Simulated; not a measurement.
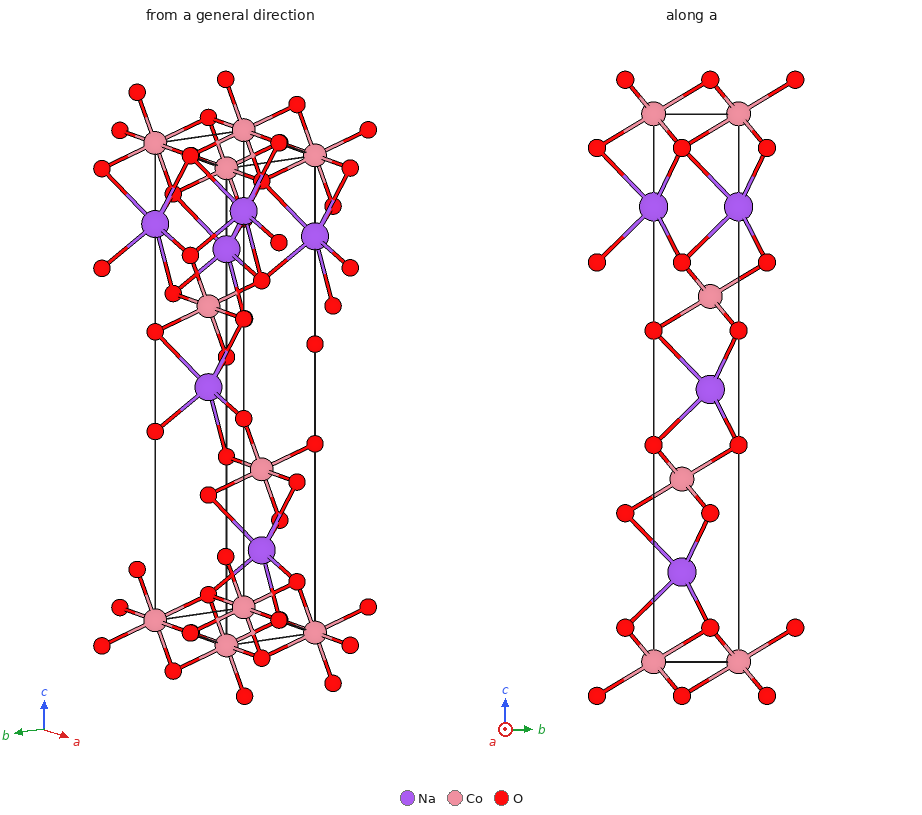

Drawn in the ball-and-stick manner and seen from a general direction and along the a axis. The parallelepiped is the conventional unit cell. A few atoms beyond the faces are included.

The composition is NaCoO₂.

Q: What are the neighbours of Co?

A: Each Co has six O in a distorted octahedral arrangement.

Q: What is the coordination of Na?

A: Six O in a distorted trigonal prismatic arrangement.

Q: What extended units do the bonds make?

A: With all bonds counted the structure is a three-dimensional framework. Leaving out the bonds to Na, what remains is CoO2 layers parallel to (001).

Origin of the cell: a structure listed in the Materials Project. Cell shown after relaxation with DFT, HSE06, plane waves, PAW.

Timing: the HSE06 relaxation behind this (4 atoms in its input) took 62 s (wall time) on 2 threads of AMD EPYC 9R45 (Zen 5), with a peak memory of 1.8 GiB. The host was shared with other jobs. The program was a development build.
